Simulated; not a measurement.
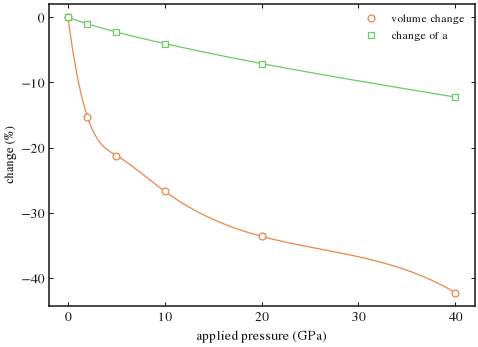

Calculation: volume, enthalpy and cell of a crystal along a series of hydrostatic pressures at zero temperature, keeping its symmetry; changes are against the given cell; the k mesh follows the cell and the gap; plane waves with PAW datasets, Γ-centred k mesh. Level: PBE, no spin polarisation.

- wave cutoff: 420 eV
- occupations: Gaussian
- k mesh at zero pressure: 12×12×4
- smearing width at zero pressure: 0.02 eV

Cell as given: a = 3.685 Å, b = 3.685 Å, c = 6.758 Å, α = 90.00°, β = 90.00°, γ = 120.00°; 3 atoms.

**Figure.** Volume change and change of a against applied pressure for ZrS₂, space group P-3m1 (No. 164).

The change of b equals the change of a.

The volume change falls from 0.00 % at applied pressure 0 GPa to −42.23 % at 40 GPa. The change of a falls from 0.00 % at applied pressure 0 GPa to −12.24 % at 40 GPa.

Note: a crossing between the sampled k points may be missed; narrow smearing for a metal; weakly bound, no dispersion correction.

Time and hardware: 6 timed runs behind this (inputs of 3 atoms) needed 1.4 to 25 s of wall time each (median 20 s), on 1 to 4 threads of Intel Xeon 6975P-C (Granite Rapids). For example: PBE cell relaxation, 1.4 s on 4 threads. The hosts were shared, so the times are rough. The program was a development build.
